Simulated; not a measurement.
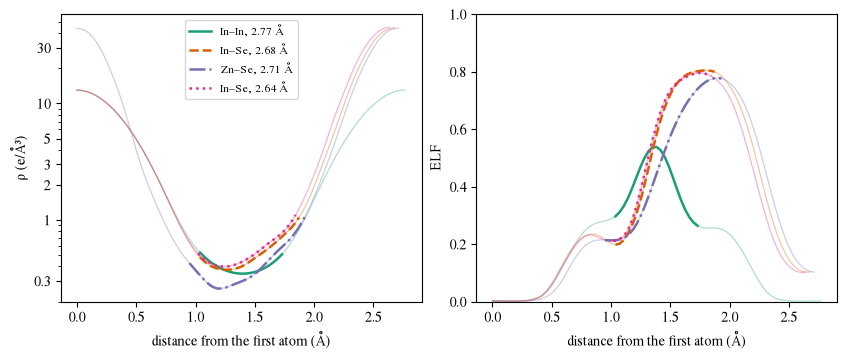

Figure 1: ZnIn24Se24 (cell charge −1, with a compensating background) (cell with a defect). Valence charge density (pseudo) and electron localisation function along straight lines between neighbouring atoms. Thin, pale parts lie inside the atomic spheres.

The program warned that a starting moment wasn't kept; spin-polarised, but the moments vanished.

The calculation used an electronic-structure code, DFT PBE+D3(BJ), scalar-relativistic, plane waves, PAW.

In a PAW calculation such maps are meaningful between the atoms, not at the nuclei.

What can be read from the curves?

Answer. In–In (2.77 Å): the density is about 0.35 e/Å³ at the midpoint; the ELF reaches about 0.55 near the midpoint.
In–Se (2.68 Å): ρ is about 0.38 e/Å³ halfway; the ELF is about 0.50 at the midpoint.
Zn–Se (2.71 Å): ρ at the midpoint is about 0.29 e/Å³, with its minimum of 0.26 e/Å³ about 1.2 Å from Zn; the ELF is about 0.40 at the midpoint and 0.20 at its lowest between the atoms.
In–Se (2.64 Å): ρ at the midpoint is about 0.41 e/Å³; the ELF is about 0.50 at the midpoint.

Run time: the PBE+D3(BJ) relaxation behind this (49 atoms in its input) took 16 min on 8 threads of Intel Xeon at 2.7 GHz, with a peak memory of 17 GiB. Command: `dft run input.yaml --threads 8 --pin off --max-ram 22528MiB --backend cpu --events-out ev --progress --plain --runs-dir out`. The host was shared, and the program was a development build.
